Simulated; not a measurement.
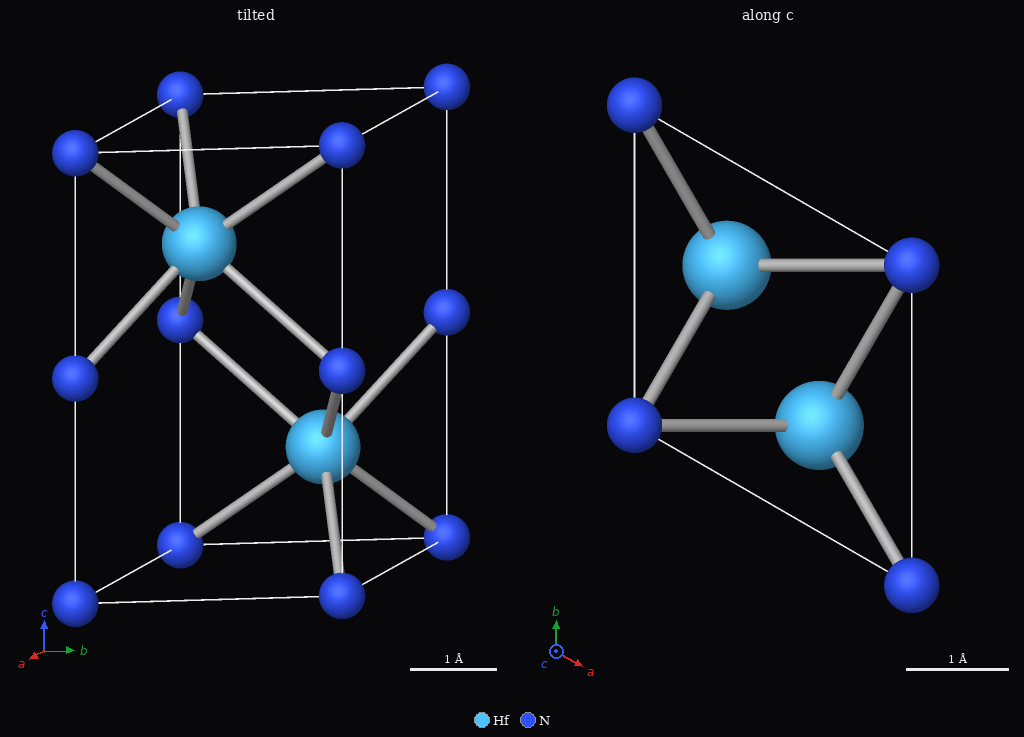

Crystal structure, ball-and-stick style, seen slightly off an axis and along the c axis. One conventional unit cell is framed, with atoms on its boundary repeated.

HfN, anti-NiAs type, space group P6_3/mmc (No. 194), a = 3.159 Å, b = 3.159 Å, c = 5.451 Å, α = 90.00°, β = 90.00°, γ = 120.00°. Its origin is a structure listed in the Materials Project. Earlier steps of the study may have refined or changed the cell and positions. It was the input of a calculation with the program.

This one geometry was computed with an electronic-structure code (DFT, plane waves, PAW) at four levels of theory: PBE, LDA, PBE with spin-orbit coupling and r2SCAN.

**Which level gives the highest pressure at this volume, and what does that say about its equilibrium volume?**

Highest: PBE (0.0 GPa) and PBE with spin-orbit coupling (-0.4 GPa), which points to the largest equilibrium volume. Lowest, with the smallest volume: LDA (-14.4 GPa). Levels within 0.5 GPa of each other can't be told apart.

**How does the band gap change with the level of theory?**

All levels give a metal.

**Collect the results in a table.**

| level | cutoff (eV) | k-mesh of the run's cell | gap (eV) | pressure (GPa) |
| --- | --- | --- | --- | --- |
| PBE | 420 | 18×18×8 | metal | 0.0 |
| LDA | 420 | 18×18×8 | metal | -14.4 |
| PBE with spin-orbit coupling | 420 | 18×18×8 | metal | -0.4 |
| r2SCAN | 500 | 18×18×8 | metal | -3.9 |

Gaps are taken on the k-mesh or band path of each run.

Wall-clock times with 4 atoms in the input: LDA single point, 71 s; PBE single point, 71 s; r2SCAN single point, 1.8 min; PBE single point with spin-orbit coupling, 3.4 min. They ran on one thread of Arm Neoverse V2. Launch command: `dft run input.yaml --threads 1 --pin off --max-ram 2560MiB --backend cpu --events-out ev --progress --plain --runs-dir out`. This isn't a like-for-like benchmark. The hosts were shared, so the times are rough. The program was a development build.
